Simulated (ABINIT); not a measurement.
# Run report: TaN, optical-spectrum calculation (part 2 of 2)

Continued. System: TaN (2 atoms in the cell). Method: Kohn-Sham DFT of a periodic cell, PBEsol, PseudoDojo NC SR PBEsol v0.4.1 standard, no spin polarisation (ABINIT 10.8.3); cutoff 979.61 eV, 12×12×10 k-mesh, fermi-dirac of 0.05 eV. The structure derives from an entry of the Crystallography Open Database.

Geometry of the input (Å; fractional positions):
```
2.9380  0.0000  0.0000
-1.4690  2.5444  0.0000
0.0000  0.0000  2.8830
Ta 0.0000  0.0000  0.5000
N  0.6667  0.3333  0.0000
```

### Log, continued
```
--- !ResultsGS
iteration_state: {dtset: 1, }
comment   : Summary of ground state results
lattice_vectors:
- [  5.5520154,   0.0000000,   0.0000000, ]
- [ -2.7760077,   4.8081863,   0.0000000, ]
- [  0.0000000,   0.0000000,   5.4480804, ]
lattice_lengths: [   5.55202,    5.55202,    5.44808, ]
lattice_angles: [ 90.000,  90.000, 120.000, ] # degrees, (23, 13, 12)
lattice_volume:   1.4543718E+02
convergence: {deltae:  1.847E-13, res2:  6.469E-14, residm:  9.208E-05, diffor: null, }
etotal    :  -7.55161569E+01
entropy   :   0.00000000E+00
fermie    :   5.47816675E-01
cartesian_stress_tensor: # hartree/bohr^3
- [  1.86631707E-04,   0.00000000E+00,   0.00000000E+00, ]
- [  0.00000000E+00,   1.86631706E-04,   0.00000000E+00, ]
- [  0.00000000E+00,   0.00000000E+00,   1.91631583E-04, ]
pressure_GPa:  -5.5399E+00
xred      :
- [  0.0000E+00,   0.0000E+00,   5.0000E-01, Ta]
- [  6.6667E-01,   3.3333E-01,   0.0000E+00,  N]
cartesian_forces: # hartree/bohr
- [ -1.93994076E-28,  -1.12002532E-28,  -0.00000000E+00, ]
- [  1.93994076E-28,   1.12002532E-28,  -0.00000000E+00, ]
force_length_stats: {min:   2.24005064E-28, max:   2.24005064E-28, mean:   2.24005064E-28, }
...

 Integrated electronic density in atomic spheres:
 ------------------------------------------------
 Atom  Sphere_radius  Integrated_density
    1        2.00000          9.26794932
    2        2.00000          5.24787182
================================================================================

 ----iterations are completed or convergence reached----

 Mean square residual over all n,k,spin=   18.683E-08; max=  92.084E-06
 reduced coordinates (array xred) for    2 atoms
       0.000000000000      0.000000000000      0.500000000000
       0.666666666667      0.333333333333      0.000000000000
 rms dE/dt=  1.9664E-27; max dE/dt=  0.0000E+00; dE/dt below (all hartree)
    1      -0.000000000000      0.000000000000      0.000000000000
    2      -0.000000000000      0.000000000000      0.000000000000

 cartesian coordinates (angstrom) at end:
    1      0.00000000000000     0.00000000000000     1.44150000000000
    2      1.46900000000000     0.84812754545480     0.00000000000000

 cartesian forces (hartree/bohr) at end:
    1     -0.00000000000000    -0.00000000000000    -0.00000000000000
    2      0.00000000000000     0.00000000000000    -0.00000000000000
 frms,max,avg= 1.2932938E-28 1.9399408E-28   0.000E+00  0.000E+00  0.000E+00 h/b

 cartesian forces (eV/Angstrom) at end:
    1     -0.00000000000000    -0.00000000000000    -0.00000000000000
    2      0.00000000000000     0.00000000000000    -0.00000000000000
 frms,max,avg= 6.6503843E-27 9.9755765E-27   0.000E+00  0.000E+00  0.000E+00 e/A
 length scales=  5.552015357917  5.552015357917  5.448080420992 bohr
              =  2.938000000000  2.938000000000  2.883000000000 angstroms
 Fermi (or HOMO) energy (hartree) =   0.54782   Average Vxc (hartree)=  -0.51346
 Eigenvalues (hartree) for nkpt=  95  k points:
 kpt#   1, nband= 13, wtk=  0.00139, kpt=  0.0000  0.0000  0.0500 (reduced coord)
  -1.96855   -0.73157   -0.72121   -0.72121   -0.10196    0.37970    0.37970    0.38411
   0.44580    0.63095    0.66175    0.66175    0.70709
      occupation numbers for kpt#   1
   2.00000    2.00000    2.00000    2.00000    2.00000    2.00000    2.00000    2.00000
   2.00000    0.00000    0.00000    0.00000    0.00000
 prteigrs : prtvol=0 or 1, do not print more k-points.

--- !EnergyTerms
iteration_state     : {dtset: 1, }
comment             : Components of total free energy in Hartree
kinetic             :  2.42148670599428E+01
hartree             :  7.74816065791531E+00
xc                  : -1.77822253551496E+01
Ewald energy        : -6.15192150351435E+01
psp_core            :  3.33829370720644E+00
local_psp           : -3.50840305058704E+01
non_local_psp       :  3.56801201715888E+00
internal            : -7.55161374539400E+01
'-kT*entropy'       : -1.94381088935426E-05
total_energy        : -7.55161568920489E+01
total_energy_eV     : -2.05489931300164E+03
band_energy         : -5.44959387050550E+00
...

 Cartesian components of stress tensor (hartree/bohr^3)
  sigma(1 1)=  1.86631707E-04  sigma(3 2)=  0.00000000E+00
  sigma(2 2)=  1.86631706E-04  sigma(3 1)=  0.00000000E+00
  sigma(3 3)=  1.91631583E-04  sigma(2 1)=  0.00000000E+00

-Cartesian components of stress tensor (GPa)         [Pressure= -5.5399E+00 GPa]
- sigma(1 1)=  5.49089440E+00  sigma(3 2)=  0.00000000E+00
- sigma(2 2)=  5.49089438E+00  sigma(3 1)=  0.00000000E+00
- sigma(3 3)=  5.63799583E+00  sigma(2 1)=  0.00000000E+00

================================================================================
== DATASET  2 ==================================================================

--- !DatasetInfo
iteration_state: {dtset: 2, }
dimensions: {natom: 2, nkpt: 95, mband: 25, nsppol: 1, nspinor: 1, nspden: 1, mpw: 1527, }
cutoff_energies: {ecut:  36.0, pawecutdg:  -1.0, }
electrons: {nelect:   1.80000000E+01, charge:   0.00000000E+00, occopt:   3.00000000E+00, tsmear:   1.83747000E-03, }
meta: {optdriver: 0, ionmov: 0, optcell: 0, iscf: -3, paral_kgb: 0, }
...

 mkfilename : getden/=0, take file _DEN from output of DATASET   1.

 Real(R)+Recip(G) space primitive vectors, cartesian coordinates (Bohr,Bohr^-1):
 R(1)=  5.5520154  0.0000000  0.0000000  G(1)=  0.1801148  0.1039893  0.0000000
 R(2)= -2.7760077  4.8081863  0.0000000  G(2)=  0.0000000  0.2079786  0.0000000
 R(3)=  0.0000000  0.0000000  5.4480804  G(3)=  0.0000000  0.0000000  0.1835509
 Unit cell volume ucvol=  1.4543718E+02 bohr^3
 Angles (23,13,12)=  9.00000000E+01  9.00000000E+01  1.20000000E+02 degrees

 getcut: wavevector=  0.0000  0.0000  0.0000  ngfft=  30  30  30
         ecut(hartree)=     36.000   => boxcut(ratio)=   2.00205
--------------------------------------------------------------------------------

================================================================================

--- !BeginCycle
iteration_state: {dtset: 2, }
solver: {iscf: -3, nstep: 120, nline: 4, wfoptalg: 0, }
tolerances: {tolwfr: 1.00E-12, }
...

     iter   Etot(hartree)      deltaE(h)  residm     vres2
 Non-SCF case, kpt    1 (  0.00000  0.00000  0.05000), residuals and eigenvalues=
  9.14E-13  1.19E-13  3.03E-13  2.20E-13  4.53E-13  6.06E-13  3.24E-13  5.76E-13
  3.88E-13  9.56E-13  1.34E-13  5.77E-13  2.79E-13  6.06E-13  7.05E-13  2.90E-13
  4.11E-13  2.15E-13  5.75E-13  4.19E-13  7.59E-13  7.51E-10  5.59E-08  1.99E-04
  1.01E-06
 -1.9686E+00 -7.3157E-01 -7.2121E-01 -7.2121E-01 -1.0196E-01  3.7970E-01
  3.7970E-01  3.8411E-01  4.4580E-01  6.3095E-01  6.6175E-01  6.6175E-01
  7.0709E-01  7.0709E-01  1.0242E+00  1.1419E+00  1.1419E+00  1.2135E+00
  1.3896E+00  1.3896E+00  1.4744E+00  1.6246E+00  1.8064E+00  1.8066E+00
  1.8949E+00
 prteigrs : prtvol=0 or 1, do not print more k-points.

--- !ResultsGS
iteration_state: {dtset: 2, }
comment   : Summary of ground state results
lattice_vectors:
- [  5.5520154,   0.0000000,   0.0000000, ]
- [ -2.7760077,   4.8081863,   0.0000000, ]
- [  0.0000000,   0.0000000,   5.4480804, ]
lattice_lengths: [   5.55202,    5.55202,    5.44808, ]
lattice_angles: [ 90.000,  90.000, 120.000, ] # degrees, (23, 13, 12)
lattice_volume:   1.4543718E+02
convergence: {deltae:  0.000E+00, res2:  0.000E+00, residm:  9.993E-13, diffor:  0.000E+00, }
etotal    :  -7.55161569E+01
entropy   :   0.00000000E+00
fermie    :   5.47816672E-01
cartesian_stress_tensor: null
pressure_GPa: null
xred      :
- [  0.0000E+00,   0.0000E+00,   5.0000E-01, Ta]
- [  6.6667E-01,   3.3333E-01,   0.0000E+00,  N]
cartesian_forces: null
force_length_stats: {min: null, max: null, mean: null, }
...

 Integrated electronic density in atomic spheres:
 ------------------------------------------------
 Atom  Sphere_radius  Integrated_density
    1        2.00000          9.26794933
    2        2.00000          5.24787180
================================================================================

 ----iterations are completed or convergence reached----

 Mean square residual over all n,k,spin=   43.310E-14; max=  99.928E-14
 reduced coordinates (array xred) for    2 atoms
       0.000000000000      0.000000000000      0.500000000000
       0.666666666667      0.333333333333      0.000000000000

 cartesian coordinates (angstrom) at end:
    1      0.00000000000000     0.00000000000000     1.44150000000000
    2      1.46900000000000     0.84812754545480     0.00000000000000
 length scales=  5.552015357917  5.552015357917  5.448080420992 bohr
              =  2.938000000000  2.938000000000  2.883000000000 angstroms
 Eigenvalues (hartree) for nkpt=  95  k points:
 kpt#   1, nband= 25, wtk=  0.00139, kpt=  0.0000  0.0000  0.0500 (reduced coord)
  -1.96855   -0.73157   -0.72121   -0.72121   -0.10196    0.37970    0.37970    0.38411
   0.44580    0.63095    0.66175    0.66175    0.70709    0.70709    1.02415    1.14193
   1.14193    1.21346    1.38956    1.38956    1.47442    1.62460    1.80642    1.80659
   1.89487
      occupation numbers for kpt#   1
   2.00000    2.00000    2.00000    2.00000    2.00000    2.00000    2.00000    2.00000
   2.00000    0.00000    0.00000    0.00000    0.00000    0.00000    0.00000    0.00000
   0.00000    0.00000    0.00000    0.00000    0.00000    0.00000    0.00000    0.00000
   0.00000
 prteigrs : prtvol=0 or 1, do not print more k-points.

--- !EnergyTerms
iteration_state     : {dtset: 2, }
comment             : Components of total free energy in Hartree
kinetic             :  2.42148670537161E+01
hartree             :  7.74816065791531E+00
xc                  : -1.77822253551496E+01
Ewald energy        : -6.15192150351435E+01
psp_core            :  3.33829370720644E+00
local_psp           : -3.50840305058704E+01
non_local_psp       :  3.56801203043188E+00
internal            : -7.55161374468937E+01
'-kT*entropy'       : -1.94381100326047E-05
total_energy        : -7.55161568850038E+01
...

--- !EnergyTermsDC
iteration_state     : {dtset: 2, }
comment             : '"Double-counting" decomposition of free energy'
band_energy         : -5.44959390417318E+00
Ewald energy        : -6.15192150351435E+01
psp_core            :  3.33829370720644E+00
xc_dc               : -1.18856222218250E+01
internal            : -7.55161374539352E+01
'-kT*entropy'       : -1.94381100326047E-05
total_energy_dc     : -7.55161568920452E+01
...

================================================================================
== DATASET  3 ==================================================================

--- !DatasetInfo
iteration_state: {dtset: 3, }
dimensions: {natom: 2, nkpt: 95, mband: 21, nsppol: 1, nspinor: 1, nspden: 1, mpw: 1527, }
cutoff_energies: {ecut:  36.0, pawecutdg:  -1.0, }
electrons: {nelect:   1.80000000E+01, charge:   0.00000000E+00, occopt:   3.00000000E+00, tsmear:   1.83747000E-03, }
meta: {optdriver: 8, wfk_task: 7, }
...

 mkfilename : getwfk/=0, take file _WFK from output of DATASET   2.

--------------------------------------------------------------------------------

 Computation of velocity matrix elements (DDK)

 Parameters extracted from the Abinit header:
    ecut:     36.0
    nkpt:    1440
    mband:   25
    nsppol:  1
    nspinor: 1
    useylm:  0
    inclvkb: 2
    bmin: 1, bmax: 25
    Computing diagonal and off-diagonal matrix elements
    Between band index bmin: 1, bmax: 25

== END DATASET(S) ==============================================================
================================================================================

 -outvars: echo values of variables after computation  --------
            acell      5.5520153579E+00  5.5520153579E+00  5.4480804210E+00 Bohr
           etotal1    -7.5516156892E+01
           etotal2    -7.5516156892E+01
           etotal3     0.0000000000E+00
            fcart1    -1.9399407599E-28 -1.1200253199E-28 -0.0000000000E+00
                       1.9399407599E-28  1.1200253199E-28 -0.0000000000E+00
            fcart3     0.0000000000E+00  0.0000000000E+00  0.0000000000E+00
                       0.0000000000E+00  0.0000000000E+00  0.0000000000E+00
            rprim      1.0000000000E+00  0.0000000000E+00  0.0000000000E+00
                      -5.0000000000E-01  8.6602540380E-01  0.0000000000E+00
                       0.0000000000E+00  0.0000000000E+00  1.0000000000E+00
           strten1     1.8663170725E-04  1.8663170642E-04  1.9163158321E-04
                       0.0000000000E+00  0.0000000000E+00  0.0000000000E+00
           strten3     0.0000000000E+00  0.0000000000E+00  0.0000000000E+00
                       0.0000000000E+00  0.0000000000E+00  0.0000000000E+00
           xangst      0.0000000000E+00  0.0000000000E+00  1.4415000000E+00
                       1.4690000000E+00  8.4812754545E-01  0.0000000000E+00
             xred      0.0000000000E+00  0.0000000000E+00  5.0000000000E-01
                       6.6666666667E-01  3.3333333333E-01  0.0000000000E+00
 Calculation completed.
```

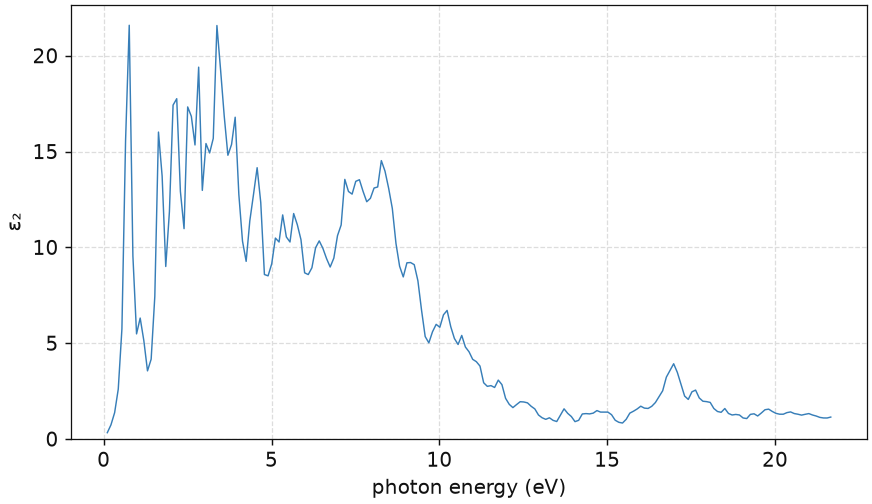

Fig. 1: Imaginary part of the dielectric function (first component that the program prints). The highest peak, 21.6, lies at 0.76 eV.
